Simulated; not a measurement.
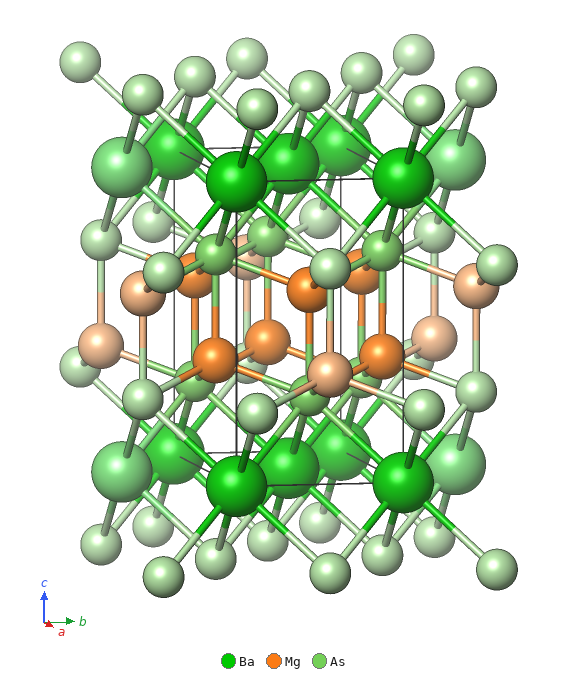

This ball-and-stick model is shown slightly off an axis. One conventional unit cell is framed, with atoms on its boundary repeated. Neighbours across the faces are drawn wherever a bond reaches them, in fainter colours.

BaMg2As2, space group C2/m (No. 12), a = 7.770 Å, b = 4.312 Å, c = 7.756 Å, α = 90.00°, β = 90.00°, γ = 90.00°. Provenance: a structure listed in the Materials Project. The cell was then strained or its atoms displaced on purpose. It was run through an electronic-structure code as a DFT input.

This one geometry was computed with an electronic-structure code (DFT, plane waves, PAW) at three levels of theory: PBE, r2SCAN and HSE06. It was relaxed with r2SCAN and then strained.

Question: How does the band gap change with the level of theory?

Answer: PBE: a gap of 0.87 eV, indirect; r2SCAN: a gap of 1.22 eV, indirect; HSE06: a gap of 1.45 eV, indirect.

Question: Collect the results in a table.

Answer:
| level | cutoff (eV) | k-mesh of the run's cell | gap (eV) | pressure (GPa) |
| --- | --- | --- | --- | --- |
| PBE | 420 | 6×6×4 | 0.87 | 2.7 |
| r2SCAN | 500 | 6×6×4 | 1.22 | 2.1 |
| HSE06 | 420 | 6×6×2 | 1.45 | 2.0 |

Gaps are taken on the k-mesh, the band path or extra points of each run.

Wall time of the runs with 5 atoms in the input: PBE single point, 3.8 s; r2SCAN single point, 8.6 s; HSE06 single point, 86 s. They ran on 4 threads of Arm Neoverse V2. Launch command: `dft run input.yaml --threads 4 --pin off --max-ram 4608MiB --backend cpu --events-out ev --progress --plain --runs-dir out`. This isn't a like-for-like benchmark. The hosts were shared, and the program was a development build.
